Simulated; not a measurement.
# ZrBr3: what the electrons do

Space group P6_3/mcm. The cell comes from a database of computed structures, not from a measurement.

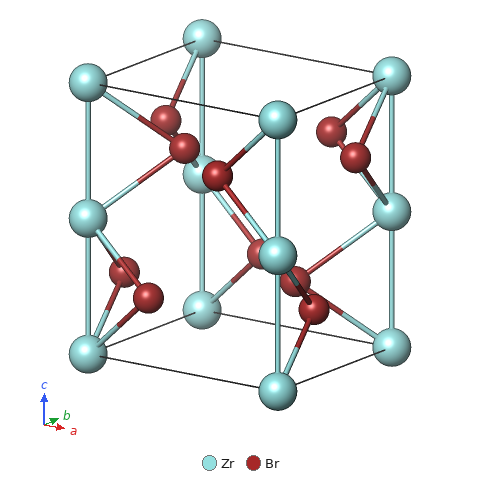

The conventional cell.

Input

```
crystal:
  lattice:
    - [6.9508114425, 0.0, 0.0]
    - [-3.4754057213, 6.0195792862, 0.0]
    - [0.0, 0.0, 6.22391762]
  atoms:
    - { symbol: Zr, position: [0.0, 0.0, 0.5] }
    - { symbol: Zr, position: [0.0, 0.0, 0.0] }
    - { symbol: Br, position: [0.68226876, 0.0, 0.75] }
    - { symbol: Br, position: [0.68226876, 0.68226876, 0.25] }
    - { symbol: Br, position: [0.31773124, 0.0, 0.25] }
    - { symbol: Br, position: [0.31773124, 0.31773124, 0.75] }
    - { symbol: Br, position: [0.0, 0.68226876, 0.75] }
    - { symbol: Br, position: [0.0, 0.31773124, 0.25] }
basis:
  ecutwfc: 420
  fft_grid_basis: typed
kpoints:
  mp_grid: { grid: [6, 6, 4] }
hamiltonian:
  xc: pbe
scf:
  occupations: { method: gaussian, width: 0.05 }
output:
  forces: true
  stress: true
  eigenvalues: true
  bader: true
  write_density: true
  volumetric_format: npy
  elf: true
```

Command:

```sh
dft run input.yaml --threads 2 --pin off --max-ram 4096MiB --backend cpu --events-out ev --progress --plain --runs-dir out
```

The picture shows the conventional cell (a = 6.95 Å, b = 6.95 Å, c = 6.22 Å, α = 90.00°, β = 90.00°, γ = 120.00°).

Theory: DFT PBE, scalar-relativistic, plane waves, PAW.

Core electrons are frozen (PAW), so the maps are meaningful between the atoms, not at the nuclei.

Part 1: Bonding charge

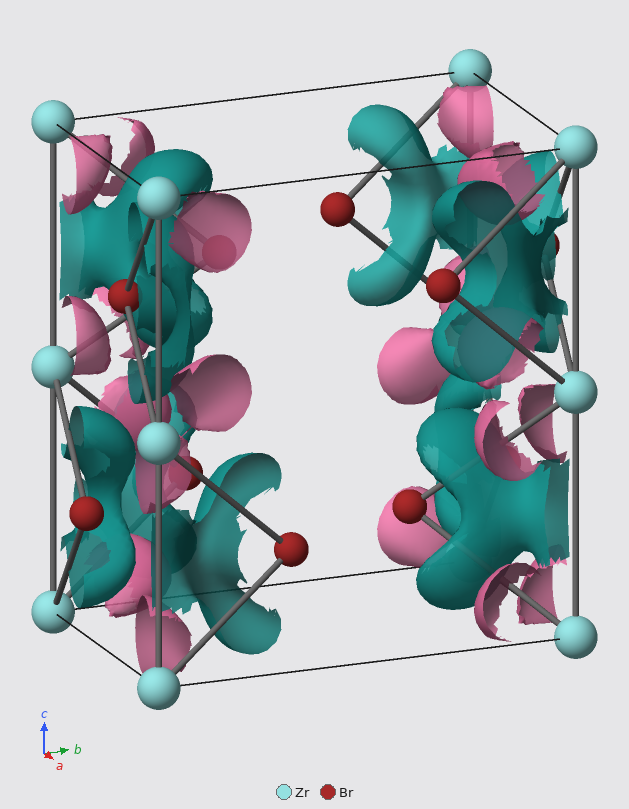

Density of the crystal less the sum of free-atom densities: teal surfaces at +0.03 and pink ones at −0.03 e/Å³, in the conventional cell seen slightly off an axis (the regions close to the nuclei are left out). Cores are masked to 1.0 Å (Zr) and 0.8 Å (Br).

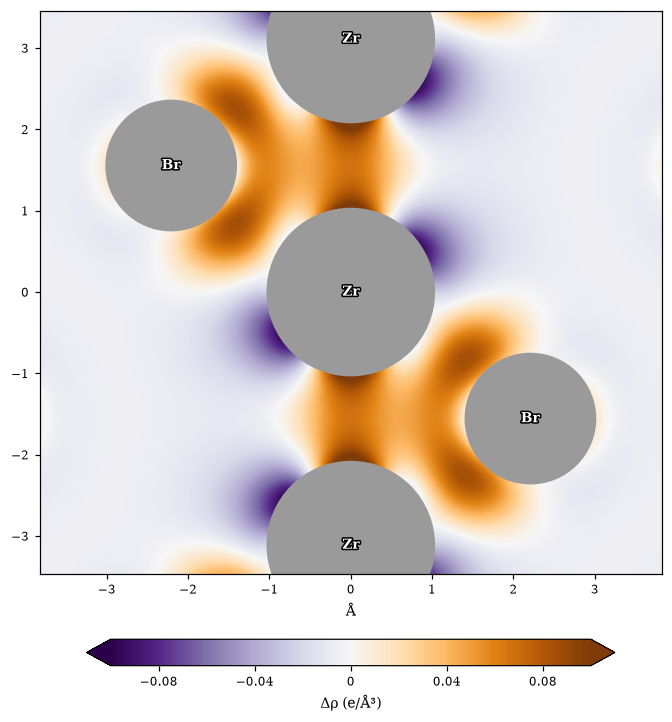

The same field as a map on the (010) plane of the conventional cell, with grey discs over the atomic cores.

Question: What does the deformation density say about the bonding?

Answer: Br–Zr (2.70 Å): Δρ is +0.06 e/Å³ at the midpoint. Zr–Zr (3.11 Å): Δρ is +0.07 e/Å³ at the midpoint. Over the whole cell, outside the masked cores, the largest gain lies at the edge of the masked core of Zr, and the largest loss lies there too, in other directions. The rearranged charge, half the integral of |Δρ|, is about 0.18 e an atom. Bader charges: Zr +1.77 and Br −0.59 e.

Part 2: Change of volume

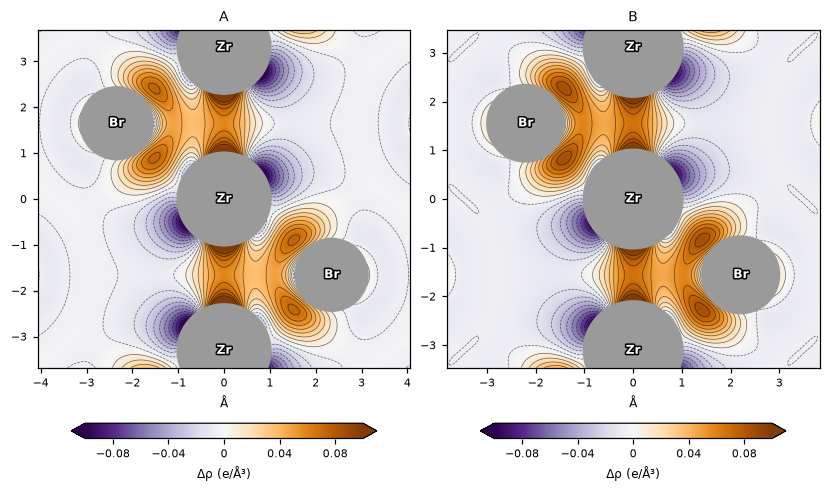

ZrBr3: deformation density on the (010) plane of the conventional cell at two volumes, with the same fractional coordinates and one colour scale. Grey discs cover the cores.

Question: Which panel is the larger cell, by how much, and what changes?

Answer: A is the larger cell: A has 120 % of the volume of B. From B to A, Br–Zr goes from 2.70 to 2.87 Å, and Δρ at its midpoint from +0.06 to +0.05 e/Å³. The pressure is 0.7 GPa in B and −5.1 GPa in A. Bader charges in B: Zr +1.77 and Br −0.59 e; in A: Zr +1.78 and Br −0.59 e. The rearranged charge is 0.18 e an atom in B and 0.20 e in A. The scaled cell isn't relaxed: forces reach 1.4 eV/Å.

Part 3: Moving an atom

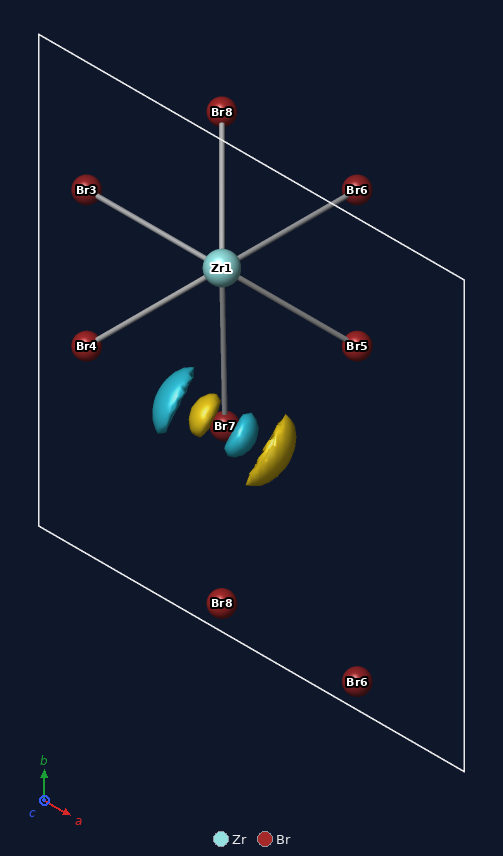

ZrBr3: one atom of the 8-atom cell (and its periodic copies) was moved a little. Density after less density before, yellow at +0.08 and cyan at −0.08 e/Å³, seen along the c axis; cell a = 6.95 Å, b = 6.95 Å, c = 6.22 Å, α = 90.00°, β = 90.00°, γ = 120.00°. The lobes lie largely inside the PAW sphere, where the density is a smoothed one.

Question: Which atom moved, and which way?

Answer: Br7 moved towards the yellow lobe, down and to the right in the picture. In the run the shift was 0.05 Å along [1 0 0] in the axes of the cell drawn.

Question: What restoring force does the calculation give for this move?

Answer: The force on it changes by 0.14 eV/Å along the move, against it: a stiffness of about 2.7 eV/Å² for this sublattice shift.

Part 4: Putting it together

Charge passes from Zr (Pauling electronegativity 1.33) to Br (2.96), the direction that the scale predicts; the Bader charges fall short of whole formal charges, as they usually do. The two pressures give a mean stiffness −ΔP/Δln V of about 32 GPa over this range, with the atoms held at their fractional positions.

Run times: 46 s (base cell), 40 s (scaled cell) and 70 s (moved atom), on 2 threads of Arm Neoverse V1 (shared host).
